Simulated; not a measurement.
Ni

```cif
data_structure
_symmetry_space_group_name_H-M 'P 1'
_symmetry_Int_Tables_number 1
_cell_length_a 3.4632
_cell_length_b 3.4632
_cell_length_c 3.4632
_cell_angle_alpha 90.000
_cell_angle_beta 90.000
_cell_angle_gamma 90.000
_cell_volume 41.53
loop_
_atom_site_label
_atom_site_type_symbol
_atom_site_fract_x
_atom_site_fract_y
_atom_site_fract_z
_atom_site_occupancy
Ni1 Ni 0.00000 0.73917 0.25000 1
Ni2 Ni 0.50000 0.23917 0.25000 1
Ni3 Ni 0.00000 0.26083 0.75000 1
Ni4 Ni 0.50000 0.76083 0.75000 1
```

Space group Cmcm; not relaxed (largest force 0.4 eV/Å); spin-polarised.

Computed with an electronic-structure code, DFT PBEsol, scalar-relativistic, plane waves, PAW.

Core electrons are frozen (PAW), and the valence fields are smoothed inside the atomic spheres.

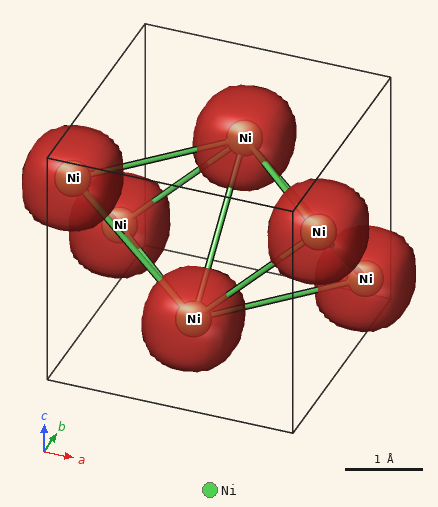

Figure 1. Isosurface of the spin density (up minus down) at +0.1 e/Å³ (red), seen at an oblique angle. Sticks mark near contacts.

> Where is the spin, and how is it ordered?

The largest spin moments sit on Ni: +0.7 μB (×4) in one cell of 4 atoms: parallel main moments (a ferromagnetic arrangement) in this solution. The cell of the calculation (2 atoms) carries 1.2 μB of net spin moment.

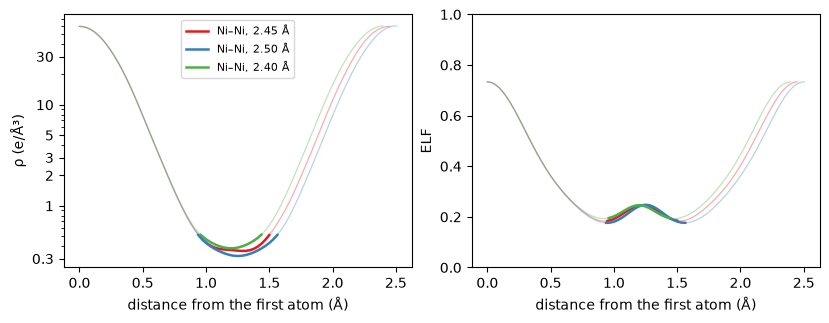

Figure 2. Valence pseudo-density and electron localisation function along straight lines between neighbouring atoms. Thin, pale parts lie inside the atomic spheres.

> Compare the contacts.

Ni–Ni (2.45 Å): ρ is about 0.36 e/Å³ halfway; the ELF is about 0.25 at the midpoint; no shared electron pair shows on this line.
Ni–Ni (2.50 Å): ρ is about 0.32 e/Å³ halfway; the ELF is about 0.25 at the midpoint (no localised pair shows between them).
Ni–Ni (2.40 Å): ρ at the midpoint is about 0.38 e/Å³; the ELF is about 0.25 at the midpoint: no shared electron pair shows on this line.

> Does the calculation make it a metal, or give it a gap?

It is metallic or semimetallic at this level of theory: no gap opens.

Run time: the PBEsol single point behind this (2 atoms in its input) took 25 s on 2 threads of AMD EPYC 9R45 (Zen 5), with a peak memory of 1.4 GiB. Launch command: `dft run input.yaml --threads 2 --pin off --max-ram 5120MiB --backend cpu --events-out ev --progress --plain --runs-dir out`. The host was shared, so the time is rough. The program was a development build.
